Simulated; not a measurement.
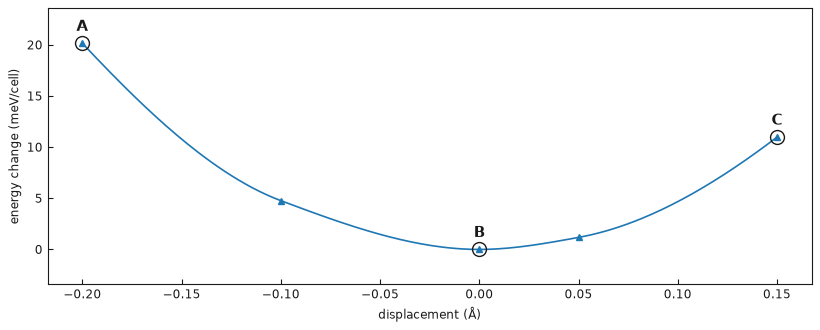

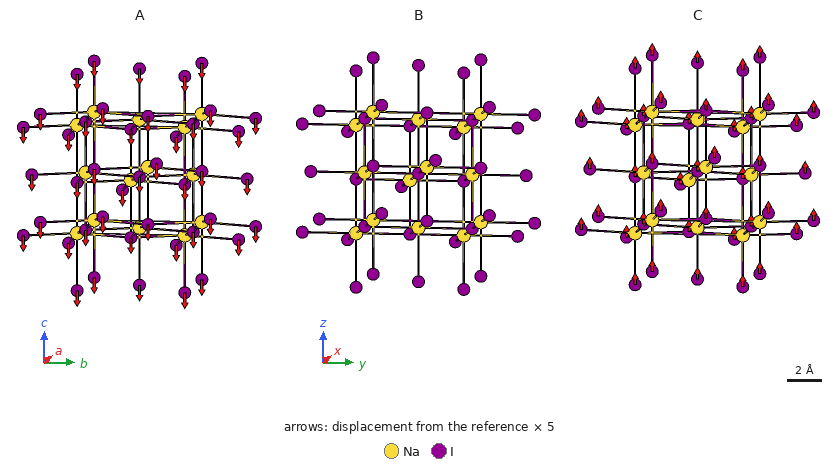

Crystalline NaI (Fm-3m): the whole I sublattice is shifted rigidly, along Cartesian [0 0 1], all else fixed. The lettered frames are marked on the plot. The picture is a ball-and-stick view of the conventional cell (4 times the calculation's cell), seen along the a axis, with a slight tilt. Red arrows: displacements from the reference. Lengths and directions refer to the drawn axes.

Method: DFT r2SCAN, scalar-relativistic, plane waves, PAW. Set-up: plane-wave cutoff 500 eV; k-point mesh 6 × 6 × 6; occupations gaussian; smearing width 0.05 eV; no spin polarisation. Energies (free energies at the smearing named) are counted from the cell as listed in its source, which wasn't relaxed.

> Read off the main features of the energy profile.

The lowest computed point lies at the displacement 0.00 Å (0.0 meV/cell). The end points stand at 20.2 meV/cell (−0.20 Å) and 11.0 meV/cell (0.15 Å). A fit over the points gives a curvature at zero of about 0.99 eV/Å² per cell. At the highest point the shortest interatomic distance is 3.04 Å, against 3.24 Å in the reference. The distortion takes the space group from Fm-3m to I4mm.

Time and hardware: 5 of the runs behind this (r2SCAN single point; inputs of 2 atoms) took 4.4 to 10 s of wall time each (median 10 s), on one thread of Arm Neoverse V1 (where recorded). Launch command of the longest: `dft run input.yaml --threads 1 --pin off --max-ram 1228MiB --backend cpu --events-out ev --progress --plain --runs-dir out`. Some hosts were shared with other jobs. The program was a development build.
